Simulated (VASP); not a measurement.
## Energy of Ba2HN along an even scaling of the cell

System: Ba2HN (R-3m, 4 atoms in the cell).
Method: Kohn-Sham DFT of a periodic cell, PBE, VASP PAW PBE potentials, recommended, no spin polarisation (VASP 6.6.1).

The 5 runs differ only in the geometry, by an even scaling of the cell at fixed fractional positions. The structure derives from an entry of the Crystallography Open Database.

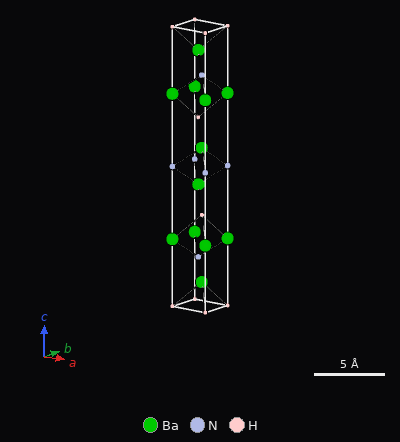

Figure 1. The structure of run 3 (ball-and-stick view of the cell 3 times as large as that of the calculation, set on its symmetry axes, seen slightly off an axis).

**INCAR of run 3**
```
SYSTEM = Ba2HN
PREC = Accurate ; ENCUT = 520
EDIFF = 1E-7 ; ISMEAR = -1
SIGMA = 0.05 ; LREAL = .FALSE.
LASPH = .TRUE. ; NELM = 100
ALGO = Normal ; ISIF = 2
LWAVE = .FALSE. ; LCHARG = .FALSE.
GGA = PE ; NBANDS = 21
```

**KPOINTS of run 3**
```
Automatic mesh
0
G
  8 8 8
  0 0 0
```

**POSCAR of run 3**
```
Ba2HN
1.0
    1.9994895258      1.1544058160      6.7851529810
   -1.9994895258      1.1544058160      6.7851529810
    0.0000000000     -2.3088116320      6.7851529810
Ba N H
2 1 1
Direct
    0.7599600000      0.7599600000      0.7599600000
    0.2400400000      0.2400400000      0.2400400000
    0.5000000000      0.5000000000      0.5000000000
    0.0000000000      0.0000000000      0.0000000000
```

Command:
```bash
cat potpaw_PBE.64/Ba_sv/POTCAR potpaw_PBE.64/N/POTCAR potpaw_PBE.64/H/POTCAR > POTCAR
mpirun -np 1 vasp_std > vasp.out
```

Run 4 has the same physical settings and fractional positions; its lattice vectors (Å) are:
```
   2.013000    1.162206    6.831000
  -2.013000    1.162206    6.831000
   0.000000   -2.324412    6.831000
```

**Results, with one run withheld**

| run | volume per atom (Å³) | free energy per atom, from the lowest run given (meV) | pressure (GPa) | gap on the mesh (eV) |
| --- | --- | --- | --- | --- |
| 1 | 22.534 | 29.39 | 4.78 | 0.90 |
| 2 | 23.013 | 16.90 | 3.50 | 0.95 |
| 3 | 23.492 | 8.07 | 2.34 | 0.99 |
| 4 | 23.972 | ? | ? | ? |
| 5 | 24.451 | 0.00 | 0.35 | 1.07 |

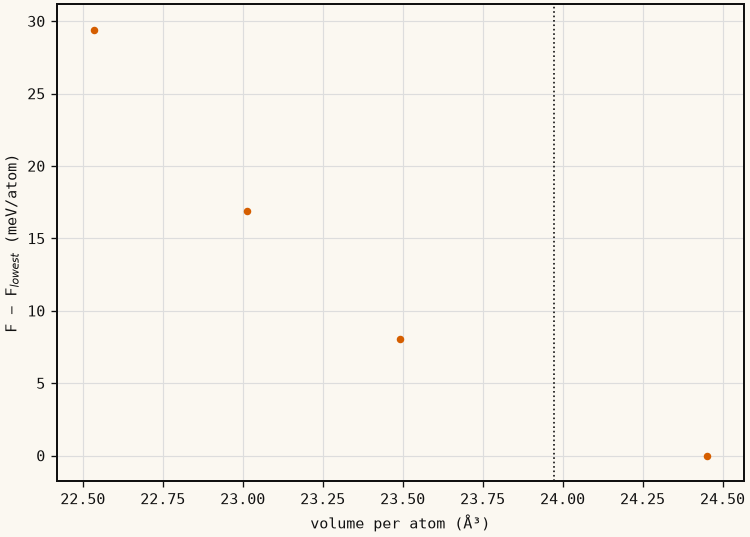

Figure 2. Free energy per atom of the runs given; the dotted line marks run 4.

What should run 4 give?

A quadratic polynomial in V^(−2/3) (the Birch–Murnaghan form), fitted to the 4 runs given, misses them by under 0.01 meV per atom. With x = V^(−2/3) − 0.12239 Å⁻², it reads F = 10.242 + 4832.4 x + 5.572e+05 x² (meV per atom). At run 4 it gives 2.53 meV per atom, and the run itself gives 2.55. The slope of the fit gives a pressure −dF/dV of 1.33 GPa there, and the run prints 1.29 GPa. The fit has no minimum inside this range. The gap on the mesh goes, without turning, from 0.90 eV in run 1 to 1.07 eV in run 5; run 4 has 1.03 eV. These are gaps of this functional on this mesh, which can miss the band edges; they aren't the measured gap.

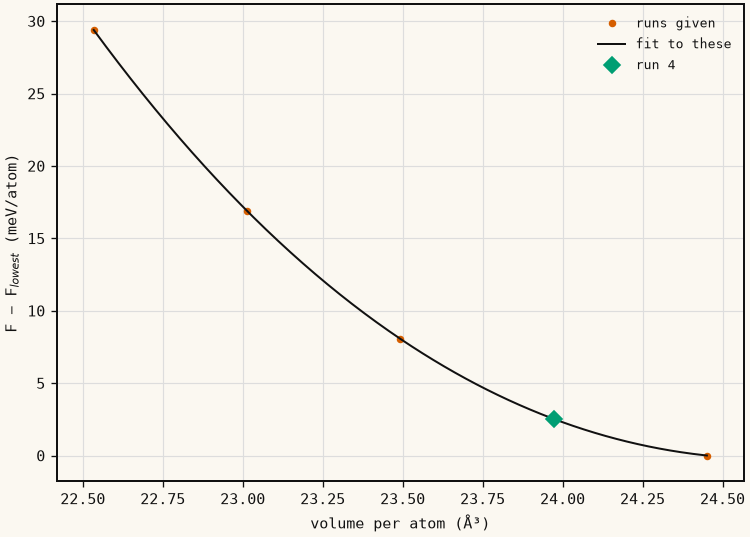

Figure 3. The fit and the withheld run.

**OSZICAR and lines of OUTCAR (run 4)**
```
N       E                     dE             d eps       ncg     rms          rms(c)
DAV:   1     0.160625950643E+03    0.16063E+03   -0.11371E+04  2730   0.106E+03
DAV:   2    -0.111969361635E+02   -0.17182E+03   -0.16463E+03  3934   0.220E+02
DAV:   3    -0.223935687347E+02   -0.11197E+02   -0.11128E+02  3488   0.589E+01
DAV:   4    -0.226733674499E+02   -0.27980E+00   -0.27956E+00  4124   0.802E+00
DAV:   5    -0.226776554843E+02   -0.42880E-02   -0.42878E-02  3505   0.820E-01    0.122E+01
DAV:   6    -0.180313195465E+02    0.46463E+01   -0.40313E+01  3245   0.250E+01    0.859E+00
DAV:   7    -0.174924731802E+02    0.53885E+00   -0.42645E+00  3186   0.861E+00    0.313E+00
DAV:   8    -0.173899270718E+02    0.10255E+00   -0.48709E-01  3115   0.390E+00    0.110E+00
DAV:   9    -0.173936641833E+02   -0.37371E-02   -0.54009E-02  3745   0.131E+00    0.495E-01
DAV:  10    -0.173979455399E+02   -0.42814E-02   -0.12465E-02  3249   0.577E-01    0.143E-01
DAV:  11    -0.173982763292E+02   -0.33079E-03   -0.34326E-03  3617   0.297E-01    0.589E-02
DAV:  12    -0.173983856246E+02   -0.10930E-03   -0.62874E-04  3335   0.148E-01    0.218E-02
DAV:  13    -0.173983844494E+02    0.11752E-05   -0.27827E-05  3643   0.305E-02    0.157E-02
DAV:  14    -0.173983847685E+02   -0.31909E-06   -0.78618E-06  3347   0.144E-02    0.467E-03
DAV:  15    -0.173983850124E+02   -0.24397E-06   -0.18466E-06  3399   0.730E-03    0.185E-03
DAV:  16    -0.173983850517E+02   -0.39267E-07   -0.22276E-07  3331   0.254E-03
   1 F= -.17398385E+02 E0= -.17398384E+02  d E =-.187718E-05
[... from OUTCAR:]
  free energy    TOTEN  =       -17.39838505 eV
  energy without entropy =      -17.39838317  energy(sigma->0) =      -17.39838411
 E-fermi :   2.6352     XC(G=0):  -8.8068     alpha+bet :-10.0965
  free  energy   TOTEN  =       -17.3983850517 eV
  energy  without entropy=      -17.3983831745  energy(sigma->0) =      -17.39838411
```

Wall time of the runs with 4 atoms in the input: PBE single point, 11 min; PBE equation of state (4 runs), 9.8 to 12 min each. They ran on one MPI rank of AMD EPYC 7R43 (Zen 3). This isn't a like-for-like benchmark. The hosts were shared with other jobs.
